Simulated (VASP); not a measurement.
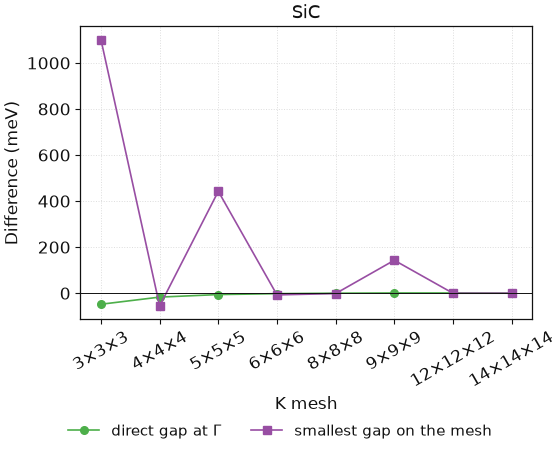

Gaps of zincblende SiC, space group F-43m (No. 216), 2 atoms in the primitive cell (cubic a = 4.358 Å) as the k mesh is raised, all else fixed. The plot shows differences from the last run, and for the smallest gap from the finest mesh that holds both band edges. The cell is at −4 GPa in LDA. Method: LDA, VASP PAW LDA potentials, release 64 (Si_GW, C_GW), no spin polarisation, no spin-orbit coupling, 600 eV cutoff, Gaussian smearing of 0.02 eV (VASP).

### Which k mesh is enough for 10 meV?

The direct gap at Γ starts −48 meV from the last run and stays within 10 meV of it from 5×5×5 on. The smallest gap needs the band edges (Γ and X) on the mesh. The meshes that have them give 1.255 eV (4×4×4), 1.303 eV (6×6×6), 1.309 eV (8×8×8), 1.310 eV (12×12×12) and 1.310 eV (14×14×14), the last being the best value; the others give 2.411 eV (3×3×3), 1.753 eV (5×5×5) and 1.454 eV (9×9×9).

| k mesh | direct gap at Γ (eV) | smallest gap on the mesh (eV) |
| --- | --- | --- |
| 3×3×3 | 6.244 | 2.411 |
| 4×4×4 | 6.275 | 1.255 |
| 5×5×5 | 6.286 | 1.753 |
| 6×6×6 | 6.290 | 1.303 |
| 8×8×8 | 6.292 | 1.309 |
| 9×9×9 | 6.293 | 1.454 |
| 12×12×12 | 6.293 | 1.310 |
| 14×14×14 | 6.292 | 1.310 |

LDA, GGA and most meta-GGA functionals understate gaps.

Cost: 8 timed runs behind this (LDA single point; inputs of 2 atoms) needed 2 to 19 s of wall time each (median 5.3 s), on one MPI rank of Intel Xeon 6975P-C (Granite Rapids). Launch command: `mpirun -np 1 vasp_std > vasp.out`. The hosts were shared with other jobs, which can slow a run.
